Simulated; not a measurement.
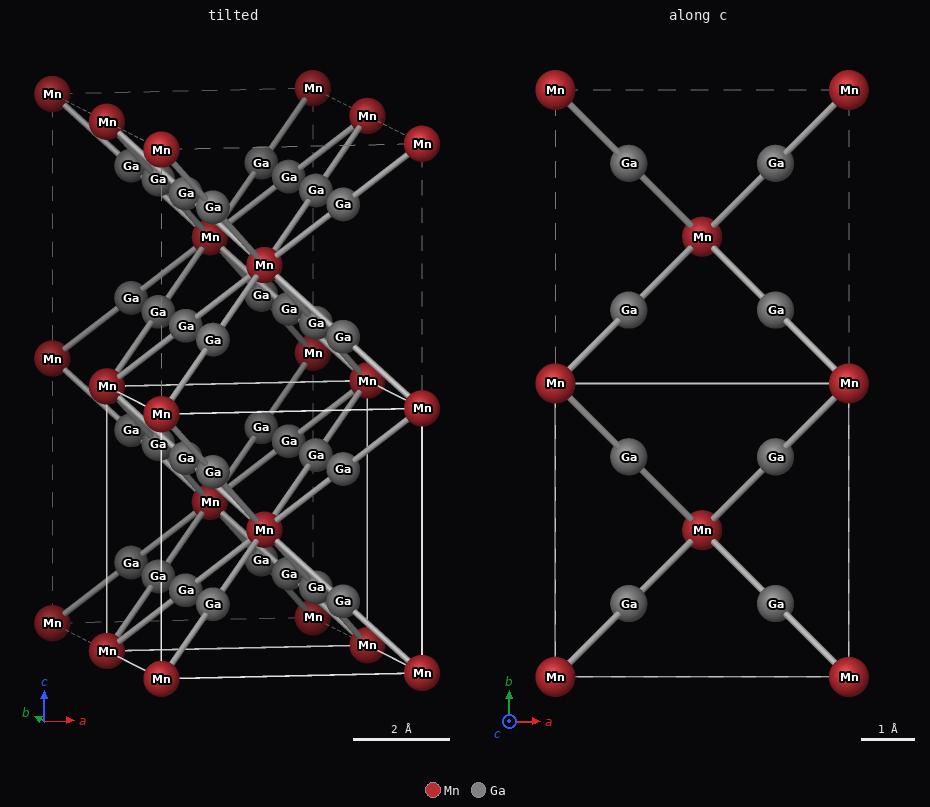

An orthographic ball-and-stick view of the structure, slightly off an axis and along the c axis. Solid lines give the conventional unit cell, repeated here 1×2×2 times. Cell: a = 5.596 Å, b = 5.596 Å, c = 5.596 Å, α = 90.00°, β = 90.00°, γ = 90.00°.

Explain the picture.

- The solid is MnGa$_{4}$.
- The symmetry is that of Im-3m (No. 229), on a body-centred cubic lattice.
- The cell comprises 2 formula units: 2 Mn, 8 Ga.
- The coordination shell of Mn holds eight Ga in a cubic arrangement at about 2.4 Å. Ga sits among two Mn in a linear arrangement at about 2.4 Å.
- The bonds build a three-dimensional framework.

It derives from a structure listed in the Materials Project. Earlier steps of the study may have refined or changed the cell and positions. It was run through an electronic-structure code as a DFT input.

Timing: the PBE single point behind this (5 atoms in its input) took 3.3 min of wall time on one thread of Arm Neoverse N1, with a peak memory of 0.74 GiB. The host was shared, so the time is rough. The program was a development build.
